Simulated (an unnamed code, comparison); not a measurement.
System: FeGe (cubic B20), space group P2_13 (No. 198).

Method: density functional and related methods for the ideal system with static nuclei, beside a published experiment (unnamed code).

- measurement temperature: 295 K
- method: PBE
- wave cutoff: 420 eV
- k mesh: 8x8x8

The measurement: single-crystal X-ray diffraction; bulk crystal.

What does the calculation give for the comparison of calculated and measured values of the bond length? The cases: Fe-Ge no.1; Fe-Ge no.2; Fe-Ge no.3; Fe-Fe no.4; Ge-Ge no.5.

The mean deviation, computed less measured, is −0.021 Å and the mean absolute deviation 0.021 Å; every computed value is too low. The values, computed (measured): Fe-Ge no.1 2.367 (2.388); Fe-Ge no.2 2.425 (2.446); Fe-Ge no.3 2.626 (2.644); Fe-Fe no.4 2.858 (2.881); Ge-Ge no.5 2.889 (2.911).

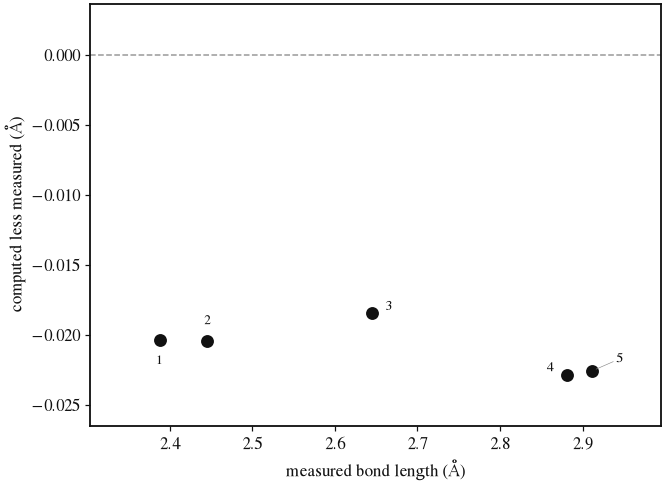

The deviations are plotted against the measured values. Points: 1 = Fe-Ge no.1; 2 = Fe-Ge no.2; 3 = Fe-Ge no.3; 4 = Fe-Fe no.4; 5 = Ge-Ge no.5.

Notes kept with the whole set of runs made for this paper; some concern runs or levels that aren't shown here:
- Several PBE (300 eV and coarse mesh) runs start on purpose from the saved state of the run before and warn of a different spin seed; their moments stay within 0.005 μB of the ground state's.
- Several PBE runs start on purpose from the saved state of the run before and warn of a different spin seed; their moments stay within 0.005 μB of the ground state's.
- Several r2SCAN runs start on purpose from the saved state of the run before and warn of a different spin seed; their moments stay within 0.005 μB of the ground state's.
- The PBE (300 eV and coarse mesh) energy-volume fit is poor and is not used.
- The PBE run 'antiferromagnetic, propagation vector (1/2, 1/2, 1/2) of the conventional cell' ended as timeout.
- The PBE run 'ferrimagnetic, in the primitive chemical cell' ended as timeout.
- Under PBE (300 eV and coarse mesh) the start 'ferrimagnetic, in the primitive chemical cell' did not keep its moments' pattern and is left out of the ranking.

Run times: 4 of the runs behind this (unnamed code; inputs of 8 atoms) needed 78 s to 2.9 min of wall time each, on 2 to 4 threads of Arm Neoverse V2. Of these: PBE cell relaxation, 94 s on 4 threads; r2SCAN relaxation, 2.9 min on 4 threads. Launch command of the longest: `dft run input.yaml --threads 4 --pin off --max-ram 10240MiB --backend cpu --events-out ev --progress --plain --runs-dir out`. The times give a sense of scale, and aren't a controlled comparison. The hosts were shared with other jobs. The unnamed code was a development build.
